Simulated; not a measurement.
This input was run:

```
crystal:
  lattice:
    - [5.4397968277, 0.0, 0.0]
    - [-2.7198984138, 4.7110022442, 0.0]
    - [0.0, 0.0, 3.0080654069]
  atoms:
    - { symbol: Lu, position: [0.0, 0.0, 0.0] }
    - { symbol: B, position: [0.3333333333, 0.6666666667, 0.0] }
    - { symbol: B, position: [0.6666666667, 0.3333333333, 0.0] }
    - { symbol: Ru, position: [0.5, 0.0, 0.5] }
    - { symbol: Ru, position: [0.5, 0.5, 0.5] }
    - { symbol: Ru, position: [0.0, 0.5, 0.5] }
basis:
  ecutwfc: 500
  ecutrho_ratio: 4
kpoints:
  mp_grid: { grid: [6, 6, 10] }
  band_path:
    path:
      - [[0.0, 0.0, 0.0], [0.5, 0.0, 0.0], [0.33333333, 0.33333333, 0.0], [0.0, 0.0, 0.0], [0.0, 0.0, 0.5], [0.5, 0.0, 0.5], [0.33333333, 0.33333333, 0.5], [0.0, 0.0, 0.5]]
      - [[0.5, 0.0, 0.5], [0.5, 0.0, 0.0]]
      - [[0.33333333, 0.33333333, 0.5], [0.33333333, 0.33333333, 0.0]]
    npoints: 14
hamiltonian:
  xc: r2scan
scf:
  occupations: { method: gaussian, width: 0.05 }
  n_extra_bands: 26
output:
  forces: true
  stress: true
  eigenvalues: true
  populations: true
  hubbard: { sites: [{ species: Lu, l: f }] }
  dos: { projected: true, de: 0.02, nscf_kmesh: { grid: [9, 9, 15] } }
  bader: true
  write_density: true
  write_potential: true
  elf: true
  volumetric_format: npy
```

Command:
```bash
dft run input.yaml --threads 4 --pin off --max-ram 8192MiB --backend cpu --events-out ev --progress --plain --runs-dir out
```

Predict the main features of the band structure and density of states. The path is Γ–M–K–Γ–A–L–H–A|L–M|H–K.

A metal: 3 bands cross the Fermi level along this path. The density of states at the Fermi level is about 3.8 per eV and cell (mean within 0.25 eV), or 0.64 per atom. By projected weight, the states within 0.3 eV of the Fermi level are Ru 4d (85 %). Over the range shown, the centre of the Lu 4f weight lies 4.4 eV below the Fermi level, and the shell is essentially full.

Spin-orbit coupling is left out, which matters for Lu.

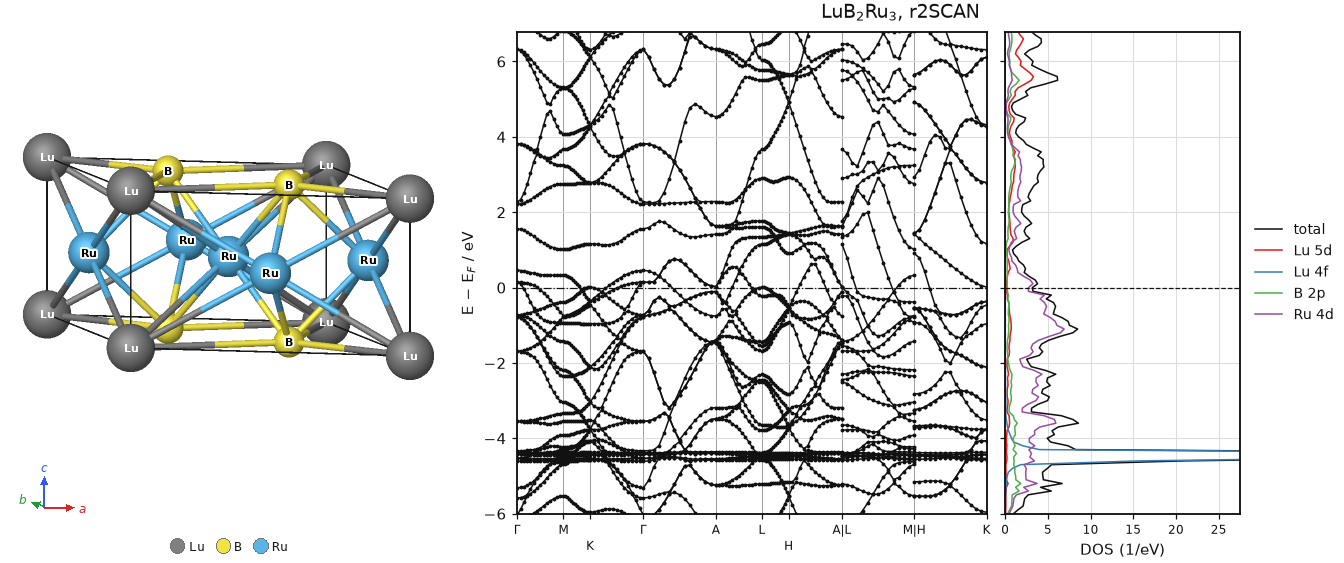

Band structure and density of states, beside the structure. Energies are counted from the Fermi level. The partial curves are projected on Löwdin-orthogonalised atomic shells.

Timing: the r2SCAN single point behind this (6 atoms in its input) took 43 s (wall time) on 4 threads of Intel Xeon Platinum 8259CL (Skylake/Cascade Lake), with a peak memory of 0.95 GiB. The host was shared, so the time is rough. The program was a development build.
